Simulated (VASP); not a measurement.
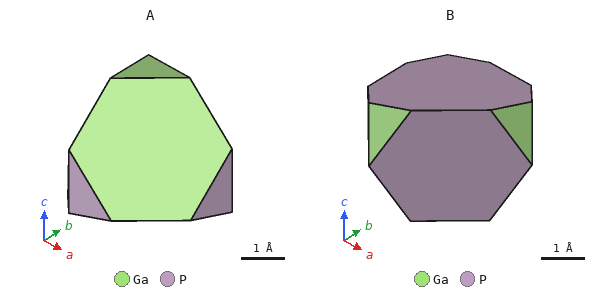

Computed Voronoi cells of the 2 sites of this structure, drawn to one scale and in one orientation; each face has the colour of the neighbour behind it.

GaP, space group P6_3mc (No. 186), a = 3.834 Å, b = 3.834 Å, c = 6.317 Å, α = 90.00°, β = 90.00°, γ = 120.00°

```csv
site,Wyckoff,x,y,z
Ga,2b,0.3333,0.6667,0.0001
P,2b,0.3333,0.6667,0.3739
```

Source: coordinates from a relaxation with VASP Kohn-Sham DFT of a periodic cell, MS2, VASP PAW PBE potentials, recommended (VASP).

**Which cell belongs to which site?**

A is P (11 faces above 1 % of the solid angle, 20.1 Å³, mostly facing Ga); B is Ga (11 faces above 1 % of the solid angle, 20.1 Å³, mostly facing P).

Timing: the MS2 cell relaxation behind this (4 atoms in its input) took 14 min on one MPI rank of AMD EPYC 9R45 (Zen 5). Command: `mpirun -np 1 vasp_std > vasp.out`. The host was shared with other jobs, which can slow a run.
